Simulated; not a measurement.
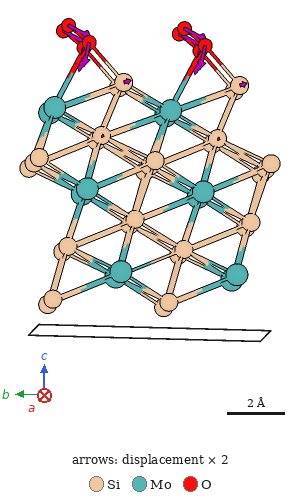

This is a constrained relaxation of a slab of composition Si6Mo3O2 (cut from the I4/mmm phase). The starting structure is drawn; purple arrows show the displacements, magnified 2 times.

A ball-and-stick model of the 2 × 2 repeat of the cell, outlined in the plane, without the vacuum, seen from a free direction.

Case: O2 put at a bridge Si-Mo site. The slab is the (1 0 1) face of Si2Mo with O2 on it. 4 atoms are held fixed.

Computed with DFT PBEsol, scalar-relativistic, plane waves, PAW. Settings: plane-wave cutoff 420 eV; k-point mesh 10 × 7 × 1; occupations gaussian; smearing width 0.1 eV; no spin polarisation; dipole correction; atoms relaxed in a fixed cell; force threshold 0.03 eV/Å; at most 70 steps.

What did the optimiser do to the structure, and how much energy did it gain?

Answer. The atom that moves furthest is an O atom (0.57 Å at 70° to the normal (−c side)). By element the largest moves are O 0.57 Å, Si 0.15 Å, Mo 0.03 Å. The lattice vectors keep their values. Among the contacts that change: Mo–O 2.625 → 2.178 Å, O–Si 1.877 → 1.742 Å, O–O 1.235 → 1.356 Å, Mo–Si 2.615 → 2.735 Å. Among the angles between lasting bonds that change: Mo–O–O 101.8° → 121.9°, Si–O–O 139.7° → 120.0°, Mo–O–Si 68.7° → 87.8°. Over 7 accepted moves (8 points after the start) the energy falls by 0.891 eV per cell of the calculation. The largest force component left free by the constraints goes from 3.1 to 0.016 eV/Å. 1 step only repeated the SCF at the same geometry.

Limits of the set-up: the periodic images lie only 3.2 Å apart, so the values are limited by the cell's size.

The PBEsol relaxation behind this (11 atoms in its input) took 3.6 min (wall time) on 4 threads of Intel Xeon Platinum 8259CL (Skylake/Cascade Lake), with a peak memory of 1.1 GiB. Command: `dft run input.yaml --threads 4 --pin off --max-ram 10240MiB --backend cpu --events-out ev --progress --plain --runs-dir out`. The host was shared with other jobs. The program was a development build.
